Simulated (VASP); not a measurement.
**TiSi: density, localisation and related maps**

Input file:

```
SYSTEM = TiSi
ALGO     = Fast           ! electronic algorithm
EDIFF    = 1E-6           ! SCF threshold, eV
ENCUT    = 520            ! plane-wave cutoff, eV
GGA      = PE             ! functional
ISIF     = 2              ! what is computed and relaxed
ISMEAR   = 0              ! smearing method
LASPH    = .TRUE.         ! aspherical terms in the spheres
LCHARG   = .TRUE.         ! write CHGCAR
LELF     = .TRUE.         ! ELF
LREAL    = .FALSE.        ! projectors in reciprocal space
LVHAR    = .TRUE.       
LWAVE    = .FALSE.        ! write WAVECAR
NBANDS   = 15             ! bands
NELM     = 100            ! most SCF steps
PREC     = Accurate       ! precision mode
SIGMA    = 0.02           ! smearing width, eV
```

Command:

```sh
cat potpaw_PBE.64/Ti_sv/POTCAR potpaw_PBE.64/Si/POTCAR > POTCAR
mpirun -np 1 vasp_std > vasp.out
```

Below, planes, directions and counts refer to the conventional cell (a = 3.63 Å, b = 4.24 Å, c = 3.80 Å, α = 90.00°, β = 90.00°, γ = 90.00°).

Space group Cmm2; a cell that goes back to a database of computed crystals (as listed there, or changed since), not necessarily the ambient phase; not relaxed (largest force 0.8 eV/Å).

The calculation used VASP 6.6.1, Kohn-Sham DFT of a periodic cell, PBE, VASP PAW PBE potentials, recommended.

The density is the valence pseudo-density of a PAW calculation; it isn't the true density close to the nuclei.

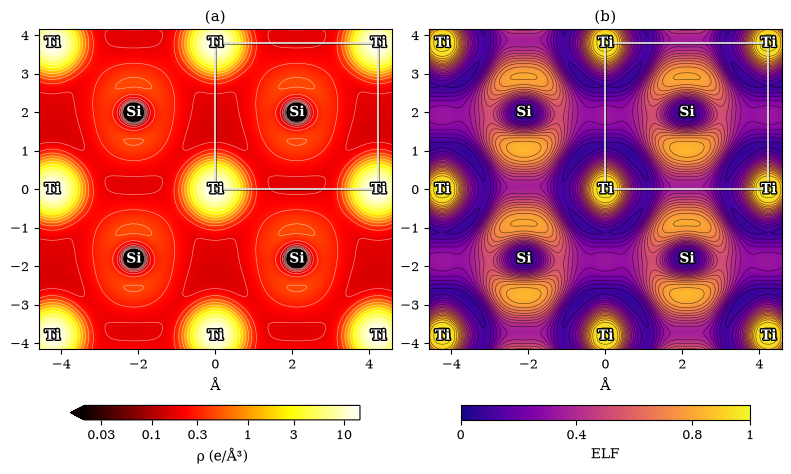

Figure 1. (a) valence charge density (pseudo); (b) ELF on the (100) plane of the conventional cell.

> Interpret the plot.

Atoms in the plane: Ti and Si.
Ti–Si (2.78 Å): the density is about 0.24 e/Å³ at the midpoint; the ELF peaks at about 0.70 in the valence shell of Si, 0.9 Å from its nucleus, and is about 0.35 at the midpoint.
Ti–Si (2.91 Å): ρ at the midpoint is about 0.2 e/Å³; the ELF peaks at about 0.70 in the valence shell of Si, 0.9 Å from its nucleus, and is about 0.35 at the midpoint.
Between the atoms the lowest density in this plane is 0.15 e/Å³.
The features right at Ti lie inside the PAW spheres, where the map follows smoothed inner orbitals and isn't to be read closely.

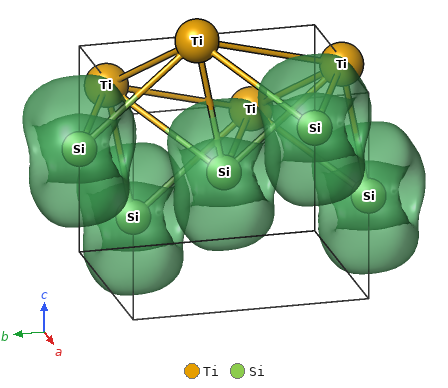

Figure 2. Isosurface of the electron localisation function at 0.65 (green), seen at an oblique angle. Only the valence region is drawn (cores and ρ < 0.01 e/Å³ removed). Sticks mark near contacts.

> Identify the bonds, lone pairs and shells in this picture.

The ELF exceeds this value in two regions wrapped around Si (the valence shell of each), counted in one cell of 4 atoms. Any copies at cell faces, edges or corners count once.


Ti–Si (2.56 Å): the ELF peaks at about 0.75 in the valence shell of Si, 0.9 Å from its nucleus, and is about 0.35 at the midpoint. Ti–Ti (2.79 Å): the ELF is about 0.30 at the midpoint.

The PBE single point behind this (2 atoms in its input) took 2.3 min of wall time on one MPI rank of Intel Xeon Platinum 8488C (Sapphire Rapids). The host was shared with other jobs.
